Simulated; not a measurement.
# BaIn26P27 (charge −1): geometry relaxation (part 4 of 4)

BaIn26P27 (defect cell, 54 atoms in the cell, total charge −1); DFT, PBE, plane-wave PAW, default files, scalar-relativistic, no spin polarisation; cutoff 420 eV, 2×2×2 k-mesh, Fermi–Dirac smearing of 0.01 eV. The structure derives from an entry of the Crystallography Open Database. It belongs to a series of runs on one base structure; here: Ba on a In site, charge -1, ions relaxed.

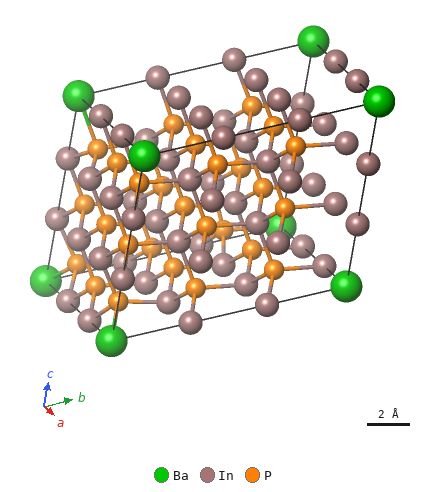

*The geometry at step 3 of the log (ball-and-stick view of the cell of the calculation, seen slightly off an axis).*

### Trajectory as extended XYZ (Å, eV, eV/Å), 4 frames, from step=1 to step=4
```
54
Lattice="0.0000 8.7915 8.7915 8.7915 0.0000 8.7915 8.7915 8.7915 0.0000" Properties=species:S:1:pos:R:3:forces:R:3 step=1 energy=-171897.82137
Ba    0.0000    0.0000    0.0000    0.0000   0.0000   0.0000
In    2.9305    2.9305    0.0000   -0.0477  -0.0477   0.3957
In    5.8610    5.8610    0.0000    0.0477   0.0477   0.3957
In    2.9305    0.0000    2.9305   -0.0477   0.3957  -0.0477
In    5.8610    2.9305    2.9305   -0.0601   0.0601   0.0601
In    8.7915    5.8610    2.9305   -0.3957   0.0477  -0.0477
In    5.8610    0.0000    5.8610    0.0477   0.3957   0.0477
In    8.7915    2.9305    5.8610   -0.3957  -0.0477   0.0477
In   11.7220    5.8610    5.8610   -0.0323   0.0323   0.0323
In    0.0000    2.9305    2.9305    0.3957  -0.0477  -0.0477
In    2.9305    5.8610    2.9305    0.0601  -0.0601   0.0601
In    5.8610    8.7915    2.9305    0.0477  -0.3957  -0.0477
In    2.9305    2.9305    5.8610    0.0601   0.0601  -0.0601
In    5.8610    5.8610    5.8610   -0.0601  -0.0601  -0.0601
In    8.7915    8.7915    5.8610    0.0000   0.0000  -0.0430
In    5.8610    2.9305    8.7915    0.0477  -0.0477  -0.3957
In    8.7915    5.8610    8.7915    0.0000  -0.0430   0.0000
In   11.7220    8.7915    8.7915    0.0430   0.0000   0.0000
In    0.0000    5.8610    5.8610    0.3957   0.0477   0.0477
In    2.9305    8.7915    5.8610   -0.0477  -0.3957   0.0477
In    5.8610   11.7220    5.8610    0.0323  -0.0323   0.0323
In    2.9305    5.8610    8.7915   -0.0477   0.0477  -0.3957
In    5.8610    8.7915    8.7915   -0.0430   0.0000   0.0000
In    8.7915   11.7220    8.7915    0.0000   0.0430   0.0000
In    5.8610    5.8610   11.7220    0.0323   0.0323  -0.0323
In    8.7915    8.7915   11.7220    0.0000   0.0000   0.0430
In   11.7220   11.7220   11.7220   -0.0323  -0.0323  -0.0323
P     1.4652    1.4652    1.4652    2.1635   2.1635   2.1635
P     4.3957    4.3957    1.4652    0.0000   0.0000  -0.1427
P     7.3262    7.3262    1.4652   -2.1635  -2.1635   2.1635
P     4.3957    1.4652    4.3957    0.0000  -0.1427   0.0000
P     7.3262    4.3957    4.3957    0.1427   0.0000   0.0000
P    10.2568    7.3262    4.3957    0.0389  -0.0389   0.0242
P     7.3262    1.4652    7.3262   -2.1635   2.1635  -2.1635
P    10.2568    4.3957    7.3262    0.0389   0.0242  -0.0389
P    13.1873    7.3262    7.3262   -0.0242  -0.0389  -0.0389
P     1.4652    4.3957    4.3957   -0.1427   0.0000   0.0000
P     4.3957    7.3262    4.3957    0.0000   0.1427   0.0000
P     7.3262   10.2568    4.3957   -0.0389   0.0389   0.0242
P     4.3957    4.3957    7.3262    0.0000   0.0000   0.1427
P     7.3262    7.3262    7.3262    0.0128   0.0128   0.0128
P    10.2568   10.2568    7.3262   -0.0128  -0.0128   0.0128
P     7.3262    4.3957   10.2568   -0.0389   0.0242   0.0389
P    10.2568    7.3262   10.2568   -0.0128   0.0128  -0.0128
P    13.1873   10.2568   10.2568   -0.0242   0.0389   0.0389
P     1.4652    7.3262    7.3262    2.1635  -2.1635  -2.1635
P     4.3957   10.2568    7.3262    0.0242   0.0389  -0.0389
P     7.3262   13.1873    7.3262   -0.0389  -0.0242  -0.0389
P     4.3957    7.3262   10.2568    0.0242  -0.0389   0.0389
P     7.3262   10.2568   10.2568    0.0128  -0.0128  -0.0128
P    10.2568   13.1873   10.2568    0.0389  -0.0242   0.0389
P     7.3262    7.3262   13.1873   -0.0389  -0.0389  -0.0242
P    10.2568   10.2568   13.1873    0.0389   0.0389  -0.0242
P    13.1873   13.1873   13.1873    0.0000   0.0000   0.0000
54
Lattice="0.0000 8.7915 8.7915 8.7915 0.0000 8.7915 8.7915 8.7915 0.0000" Properties=species:S:1:pos:R:3:forces:R:3 step=2 energy=-171899.75479
Ba    0.0000    0.0000    0.0000    0.0000   0.0000   0.0000
In    2.9398    2.9398    0.0146    0.0831   0.0831   0.0502
In    5.8517    5.8517    0.0146   -0.0831  -0.0831   0.0502
In    2.9398    0.0146    2.9398    0.0831   0.0502   0.0831
In    5.8577    2.9338    2.9338   -0.0277   0.0277   0.0277
In    8.7769    5.8517    2.9398   -0.0502  -0.0831   0.0831
In    5.8517    0.0146    5.8517   -0.0831   0.0502  -0.0831
In    8.7769    2.9398    5.8517   -0.0502   0.0831  -0.0831
In   11.7207    5.8623    5.8623   -0.0066   0.0066   0.0066
In    0.0146    2.9398    2.9398    0.0502   0.0831   0.0831
In    2.9338    5.8577    2.9338    0.0277  -0.0277   0.0277
In    5.8517    8.7769    2.9398   -0.0831  -0.0502   0.0831
In    2.9338    2.9338    5.8577    0.0277   0.0277  -0.0277
In    5.8577    5.8577    5.8577   -0.0277  -0.0277  -0.0277
In    8.7915    8.7915    5.8579    0.0000   0.0000  -0.0188
In    5.8517    2.9398    8.7769   -0.0831   0.0831  -0.0502
In    8.7915    5.8579    8.7915    0.0000  -0.0188   0.0000
In   11.7251    8.7915    8.7915    0.0188   0.0000   0.0000
In    0.0146    5.8517    5.8517    0.0502  -0.0831  -0.0831
In    2.9398    8.7769    5.8517    0.0831  -0.0502  -0.0831
In    5.8623   11.7207    5.8623    0.0066  -0.0066   0.0066
In    2.9398    5.8517    8.7769    0.0831  -0.0831  -0.0502
In    5.8579    8.7915    8.7915   -0.0188   0.0000   0.0000
In    8.7915   11.7251    8.7915    0.0000   0.0188   0.0000
In    5.8623    5.8623   11.7207    0.0066   0.0066  -0.0066
In    8.7915    8.7915   11.7251    0.0000   0.0000   0.0188
In   11.7207   11.7207   11.7207   -0.0066  -0.0066  -0.0066
P     1.5806    1.5806    1.5806    0.6486   0.6486   0.6486
P     4.3957    4.3957    1.4633    0.0000   0.0000  -0.0530
P     7.2109    7.2109    1.5806   -0.6486  -0.6486   0.6486
P     4.3957    1.4633    4.3957    0.0000  -0.0530   0.0000
P     7.3282    4.3957    4.3957    0.0530   0.0000   0.0000
P    10.2588    7.3242    4.3948   -0.0011   0.0011  -0.0575
P     7.2109    1.5806    7.2109   -0.6486   0.6486  -0.6486
P    10.2588    4.3948    7.3242   -0.0011  -0.0575   0.0011
P    13.1882    7.3242    7.3242    0.0575   0.0011   0.0011
P     1.4633    4.3957    4.3957   -0.0530   0.0000   0.0000
P     4.3957    7.3282    4.3957    0.0000   0.0530   0.0000
P     7.3242   10.2588    4.3948    0.0011  -0.0011  -0.0575
P     4.3957    4.3957    7.3282    0.0000   0.0000   0.0530
P     7.3262    7.3262    7.3262   -0.0038  -0.0038  -0.0038
P    10.2568   10.2568    7.3262    0.0038   0.0038  -0.0038
P     7.3242    4.3948   10.2588    0.0011  -0.0575  -0.0011
P    10.2568    7.3262   10.2568    0.0038  -0.0038   0.0038
P    13.1882   10.2588   10.2588    0.0575  -0.0011  -0.0011
P     1.5806    7.2109    7.2109    0.6486  -0.6486  -0.6486
P     4.3948   10.2588    7.3242   -0.0575  -0.0011   0.0011
P     7.3242   13.1882    7.3242    0.0011   0.0575   0.0011
P     4.3948    7.3242   10.2588   -0.0575   0.0011  -0.0011
P     7.3262   10.2568   10.2568   -0.0038   0.0038   0.0038
P    10.2588   13.1882   10.2588   -0.0011   0.0575  -0.0011
P     7.3242    7.3242   13.1882    0.0011   0.0011   0.0575
P    10.2588   10.2588   13.1882   -0.0011  -0.0011   0.0575
P    13.1873   13.1873   13.1873    0.0000   0.0000   0.0000
54
Lattice="0.0000 8.7915 8.7915 8.7915 0.0000 8.7915 8.7915 8.7915 0.0000" Properties=species:S:1:pos:R:3:forces:R:3 step=3 energy=-171900.05458
Ba    0.0000    0.0000    0.0000    0.0000   0.0000   0.0000
In    2.9639    2.9639    0.0126   -0.0567  -0.0567  -0.0214
In    5.8276    5.8276    0.0126    0.0567   0.0567  -0.0214
In    2.9639    0.0126    2.9639   -0.0567  -0.0214  -0.0567
In    5.8553    2.9362    2.9362    0.0184  -0.0184  -0.0184
In    8.7789    5.8276    2.9639    0.0214   0.0567  -0.0567
In    5.8276    0.0126    5.8276    0.0567  -0.0214   0.0567
In    8.7789    2.9639    5.8276    0.0214  -0.0567   0.0567
In   11.7200    5.8630    5.8630   -0.0162   0.0162   0.0162
In    0.0126    2.9639    2.9639   -0.0214  -0.0567  -0.0567
In    2.9362    5.8553    2.9362   -0.0184   0.0184  -0.0184
In    5.8276    8.7789    2.9639    0.0567   0.0214  -0.0567
In    2.9362    2.9362    5.8553   -0.0184  -0.0184   0.0184
In    5.8553    5.8553    5.8553    0.0184   0.0184   0.0184
In    8.7915    8.7915    5.8536    0.0000   0.0000  -0.0105
In    5.8276    2.9639    8.7789    0.0567  -0.0567   0.0214
In    8.7915    5.8536    8.7915    0.0000  -0.0105   0.0000
In   11.7294    8.7915    8.7915    0.0105   0.0000   0.0000
In    0.0126    5.8276    5.8276   -0.0214   0.0567   0.0567
In    2.9639    8.7789    5.8276   -0.0567   0.0214   0.0567
In    5.8630   11.7200    5.8630    0.0162  -0.0162   0.0162
In    2.9639    5.8276    8.7789   -0.0567   0.0567   0.0214
In    5.8536    8.7915    8.7915   -0.0105   0.0000   0.0000
In    8.7915   11.7294    8.7915    0.0000   0.0105   0.0000
In    5.8630    5.8630   11.7200    0.0162   0.0162  -0.0162
In    8.7915    8.7915   11.7294    0.0000   0.0000   0.0105
In   11.7200   11.7200   11.7200   -0.0162  -0.0162  -0.0162
P     1.6630    1.6630    1.6630   -0.0207  -0.0207  -0.0207
P     4.3957    4.3957    1.4713    0.0000   0.0000  -0.0098
P     7.1285    7.1285    1.6630    0.0207   0.0207  -0.0207
P     4.3957    1.4713    4.3957    0.0000  -0.0098   0.0000
P     7.3202    4.3957    4.3957    0.0098   0.0000   0.0000
P    10.2597    7.3233    4.3890    0.0007  -0.0007   0.0075
P     7.1285    1.6630    7.1285    0.0207  -0.0207   0.0207
P    10.2597    4.3890    7.3233    0.0007   0.0075  -0.0007
P    13.1940    7.3233    7.3233   -0.0075  -0.0007  -0.0007
P     1.4713    4.3957    4.3957   -0.0098   0.0000   0.0000
P     4.3957    7.3202    4.3957    0.0000   0.0098   0.0000
P     7.3233   10.2597    4.3890   -0.0007   0.0007   0.0075
P     4.3957    4.3957    7.3202    0.0000   0.0000   0.0098
P     7.3249    7.3249    7.3249   -0.0010  -0.0010  -0.0010
P    10.2581   10.2581    7.3249    0.0010   0.0010  -0.0010
P     7.3233    4.3890   10.2597   -0.0007   0.0075   0.0007
P    10.2581    7.3249   10.2581    0.0010  -0.0010   0.0010
P    13.1940   10.2597   10.2597   -0.0075   0.0007   0.0007
P     1.6630    7.1285    7.1285   -0.0207   0.0207   0.0207
P     4.3890   10.2597    7.3233    0.0075   0.0007  -0.0007
P     7.3233   13.1940    7.3233   -0.0007  -0.0075  -0.0007
P     4.3890    7.3233   10.2597    0.0075  -0.0007   0.0007
P     7.3249   10.2581   10.2581   -0.0010   0.0010   0.0010
P    10.2597   13.1940   10.2597    0.0007  -0.0075   0.0007
P     7.3233    7.3233   13.1940   -0.0007  -0.0007  -0.0075
P    10.2597   10.2597   13.1940    0.0007   0.0007  -0.0075
P    13.1873   13.1873   13.1873    0.0000   0.0000   0.0000
54
Lattice="0.0000 8.7915 8.7915 8.7915 0.0000 8.7915 8.7915 8.7915 0.0000" Properties=species:S:1:pos:R:3:forces:R:3 step=4 energy=-171900.06021
Ba    0.0000    0.0000    0.0000    0.0000   0.0000   0.0000
In    2.9578    2.9578    0.0097   -0.0021  -0.0021  -0.0060
In    5.8337    5.8337    0.0097    0.0021   0.0021  -0.0060
In    2.9578    0.0097    2.9578   -0.0021  -0.0060  -0.0021
In    5.8563    2.9352    2.9352   -0.0059   0.0059   0.0059
In    8.7818    5.8337    2.9578    0.0060   0.0021  -0.0021
In    5.8337    0.0097    5.8337    0.0021  -0.0060   0.0021
In    8.7818    2.9578    5.8337    0.0060  -0.0021   0.0021
In   11.7186    5.8644    5.8644    0.0025  -0.0025  -0.0025
In    0.0097    2.9578    2.9578   -0.0060  -0.0021  -0.0021
In    2.9352    5.8563    2.9352    0.0059  -0.0059   0.0059
In    5.8337    8.7818    2.9578    0.0021   0.0060  -0.0021
In    2.9352    2.9352    5.8563    0.0059   0.0059  -0.0059
In    5.8563    5.8563    5.8563   -0.0059  -0.0059  -0.0059
In    8.7915    8.7915    5.8533    0.0000   0.0000   0.0021
In    5.8337    2.9578    8.7818    0.0021  -0.0021   0.0060
In    8.7915    5.8533    8.7915    0.0000   0.0021   0.0000
In   11.7297    8.7915    8.7915   -0.0021   0.0000   0.0000
In    0.0097    5.8337    5.8337   -0.0060   0.0021   0.0021
In    2.9578    8.7818    5.8337   -0.0021   0.0060   0.0021
In    5.8644   11.7186    5.8644   -0.0025   0.0025  -0.0025
In    2.9578    5.8337    8.7818   -0.0021   0.0021   0.0060
In    5.8533    8.7915    8.7915    0.0021   0.0000   0.0000
In    8.7915   11.7297    8.7915    0.0000  -0.0021   0.0000
In    5.8644    5.8644   11.7186   -0.0025  -0.0025   0.0025
In    8.7915    8.7915   11.7297    0.0000   0.0000  -0.0021
In   11.7186   11.7186   11.7186    0.0025   0.0025   0.0025
P     1.6593    1.6593    1.6593   -0.0035  -0.0035  -0.0035
P     4.3957    4.3957    1.4646    0.0000   0.0000   0.0062
P     7.1322    7.1322    1.6593    0.0035   0.0035  -0.0035
P     4.3957    1.4646    4.3957    0.0000   0.0062   0.0000
P     7.3269    4.3957    4.3957   -0.0062   0.0000   0.0000
P    10.2593    7.3237    4.3898   -0.0002   0.0002  -0.0003
P     7.1322    1.6593    7.1322    0.0035  -0.0035   0.0035
P    10.2593    4.3898    7.3237   -0.0002  -0.0003   0.0002
P    13.1932    7.3237    7.3237    0.0003   0.0002   0.0002
P     1.4646    4.3957    4.3957    0.0062   0.0000   0.0000
P     4.3957    7.3269    4.3957    0.0000  -0.0062   0.0000
P     7.3237   10.2593    4.3898    0.0002  -0.0002  -0.0003
P     4.3957    4.3957    7.3269    0.0000   0.0000  -0.0062
P     7.3254    7.3254    7.3254    0.0008   0.0008   0.0008
P    10.2576   10.2576    7.3254   -0.0008  -0.0008   0.0008
P     7.3237    4.3898   10.2593    0.0002  -0.0003  -0.0002
P    10.2576    7.3254   10.2576   -0.0008   0.0008  -0.0008
P    13.1932   10.2593   10.2593    0.0003  -0.0002  -0.0002
P     1.6593    7.1322    7.1322   -0.0035   0.0035   0.0035
P     4.3898   10.2593    7.3237   -0.0003  -0.0002   0.0002
P     7.3237   13.1932    7.3237    0.0002   0.0003   0.0002
P     4.3898    7.3237   10.2593   -0.0003   0.0002  -0.0002
P     7.3254   10.2576   10.2576    0.0008  -0.0008  -0.0008
P    10.2593   13.1932   10.2593   -0.0002   0.0003  -0.0002
P     7.3237    7.3237   13.1932    0.0002   0.0002   0.0003
P    10.2593   10.2593   13.1932   -0.0002  -0.0002   0.0003
P    13.1873   13.1873   13.1873    0.0000   0.0000   0.0000
```

This output came from the following input.

### The input
```yaml
crystal:
  lattice:
    - [0.0, 8.7915, 8.7915]
    - [8.7915, 0.0, 8.7915]
    - [8.7915, 8.7915, 0.0]
  atoms:
    - { symbol: Ba, position: [0.0, 0.0, 0.0] }
    - { symbol: In, position: [0.0, 0.0, 0.3333333333] }
    - { symbol: In, position: [0.0, 0.0, 0.6666666667] }
    - { symbol: In, position: [0.0, 0.3333333333, 0.0] }
    - { symbol: In, position: [0.0, 0.3333333333, 0.3333333333] }
    - { symbol: In, position: [0.0, 0.3333333333, 0.6666666667] }
    - { symbol: In, position: [0.0, 0.6666666667, 0.0] }
    - { symbol: In, position: [0.0, 0.6666666667, 0.3333333333] }
    - { symbol: In, position: [0.0, 0.6666666667, 0.6666666667] }
    - { symbol: In, position: [0.3333333333, 0.0, 0.0] }
    - { symbol: In, position: [0.3333333333, 0.0, 0.3333333333] }
    - { symbol: In, position: [0.3333333333, 0.0, 0.6666666667] }
    - { symbol: In, position: [0.3333333333, 0.3333333333, 0.0] }
    - { symbol: In, position: [0.3333333333, 0.3333333333, 0.3333333333] }
    - { symbol: In, position: [0.3333333333, 0.3333333333, 0.6666666667] }
    - { symbol: In, position: [0.3333333333, 0.6666666667, 0.0] }
    - { symbol: In, position: [0.3333333333, 0.6666666667, 0.3333333333] }
    - { symbol: In, position: [0.3333333333, 0.6666666667, 0.6666666667] }
    - { symbol: In, position: [0.6666666667, 0.0, 0.0] }
    - { symbol: In, position: [0.6666666667, 0.0, 0.3333333333] }
    - { symbol: In, position: [0.6666666667, 0.0, 0.6666666667] }
    - { symbol: In, position: [0.6666666667, 0.3333333333, 0.0] }
    - { symbol: In, position: [0.6666666667, 0.3333333333, 0.3333333333] }
    - { symbol: In, position: [0.6666666667, 0.3333333333, 0.6666666667] }
    - { symbol: In, position: [0.6666666667, 0.6666666667, 0.0] }
    - { symbol: In, position: [0.6666666667, 0.6666666667, 0.3333333333] }
    - { symbol: In, position: [0.6666666667, 0.6666666667, 0.6666666667] }
    - { symbol: P, position: [0.0833333333, 0.0833333333, 0.0833333333] }
    - { symbol: P, position: [0.0833333333, 0.0833333333, 0.4166666667] }
    - { symbol: P, position: [0.0833333333, 0.0833333333, 0.75] }
    - { symbol: P, position: [0.0833333333, 0.4166666667, 0.0833333333] }
    - { symbol: P, position: [0.0833333333, 0.4166666667, 0.4166666667] }
    - { symbol: P, position: [0.0833333333, 0.4166666667, 0.75] }
    - { symbol: P, position: [0.0833333333, 0.75, 0.0833333333] }
    - { symbol: P, position: [0.0833333333, 0.75, 0.4166666667] }
    - { symbol: P, position: [0.0833333333, 0.75, 0.75] }
    - { symbol: P, position: [0.4166666667, 0.0833333333, 0.0833333333] }
    - { symbol: P, position: [0.4166666667, 0.0833333333, 0.4166666667] }
    - { symbol: P, position: [0.4166666667, 0.0833333333, 0.75] }
    - { symbol: P, position: [0.4166666667, 0.4166666667, 0.0833333333] }
    - { symbol: P, position: [0.4166666667, 0.4166666667, 0.4166666667] }
    - { symbol: P, position: [0.4166666667, 0.4166666667, 0.75] }
    - { symbol: P, position: [0.4166666667, 0.75, 0.0833333333] }
    - { symbol: P, position: [0.4166666667, 0.75, 0.4166666667] }
    - { symbol: P, position: [0.4166666667, 0.75, 0.75] }
    - { symbol: P, position: [0.75, 0.0833333333, 0.0833333333] }
    - { symbol: P, position: [0.75, 0.0833333333, 0.4166666667] }
    - { symbol: P, position: [0.75, 0.0833333333, 0.75] }
    - { symbol: P, position: [0.75, 0.4166666667, 0.0833333333] }
    - { symbol: P, position: [0.75, 0.4166666667, 0.4166666667] }
    - { symbol: P, position: [0.75, 0.4166666667, 0.75] }
    - { symbol: P, position: [0.75, 0.75, 0.0833333333] }
    - { symbol: P, position: [0.75, 0.75, 0.4166666667] }
    - { symbol: P, position: [0.75, 0.75, 0.75] }
total_charge: -1
kpoints:
  mp_grid: { grid: [2, 2, 2] }
scf:
  occupations: { method: fermi_dirac, width: 0.01 }
hamiltonian:
  xc: pbe
  pseudopotentials: { kind: paw }
output:
  forces: true
  stress: true
  populations: true
  efg:
    quadrupole_moments_barn: { Ba: 0.236, In: 0.772 }
    contact_densities: true
relax:
  f_tol: 0.03
  max_steps: 40
```

Command:
```bash
dft run input.yaml --threads 4 --pin off --max-ram 8192MiB --backend cpu --events-out ev --progress --plain --runs-dir out
```

### Summary

- outcome: converged
- electrons treated: 484
- free energy: −171900.0602 eV
- Fermi energy: 7.591 eV
- gap on the k-point mesh: 0.49 eV
- pressure: 4.65 GPa
- final volume: 1359.00 Å³
- field gradient V_zz (10²¹ V/m²): Ba 0.0000, In 4.18, In 4.18, In 4.18, In 0.94, In 4.18, In 4.18, In 4.18 (the first 8 of 54 sites)
- largest force (length of the vector) at the end: 0.010 eV/Å
- hardware: 4 threads of Arm Neoverse V2, 24 GiB of memory available, shared host
- wall time: 1.8 min (CPU time 6.9 min)
- peak memory: 6.3 GiB

Warnings of the run: the field gradients leave out spin–orbit coupling; the SCF threshold is looser than advised for the printed stress.
